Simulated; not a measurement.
```yaml
crystal:
  lattice:
    - [6.43600, 0.00000, 0.00000]
    - [0.00000, 6.43600, 0.00000]
    - [0.00000, 0.00000, 6.43600]
  atoms:
    - { symbol: La, position: [0.00000, 0.00000, 0.00000] }
    - { symbol: La, position: [0.50000, 0.50000, 0.00000] }
    - { symbol: La, position: [0.50000, 0.00000, 0.50000] }
    - { symbol: La, position: [0.00000, 0.50000, 0.50000] }
    - { symbol: Te, position: [0.50000, 0.00000, 0.00000] }
    - { symbol: Te, position: [0.00000, 0.50000, 0.00000] }
    - { symbol: Te, position: [0.00000, 0.00000, 0.50000] }
    - { symbol: Te, position: [0.50000, 0.50000, 0.50000] }
```

Space group Fm-3m. Spin-orbit coupling, left out here, splits and shifts the levels of such heavy elements, by tenths of an eV up to several eV.

The calculation used DFT PBE, scalar-relativistic, plane waves, PAW.

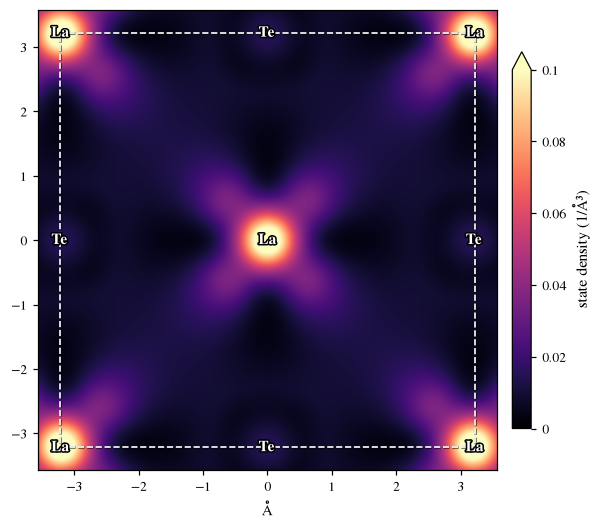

LaTe. Density of the Kohn–Sham states from −1.2 to 0.0 eV about the Fermi level (the filled states just under the Fermi level), scaled to one electron a cell: a map on the (100) plane of the conventional cell.

In a PAW calculation such maps are meaningful between the atoms, not at the nuclei.

Describe these states.

Answer. Projected on a minimal set of atomic orbitals (Löwdin), they are La 5d (80 %) and La 4f (15 %) (semilocal functionals place f levels too near the Fermi level). In space (atomic cells sized by Bader volumes) the density divides as La about 50 % and Te about 50 %. The two measures disagree here: the projection uses a minimal set of atomic orbitals, while the spatial cells share out diffuse density by volume.

Cost of the run: 6 s on 1 thread of Arm Neoverse N1, with other jobs on the host, peak memory 0.37 GiB.
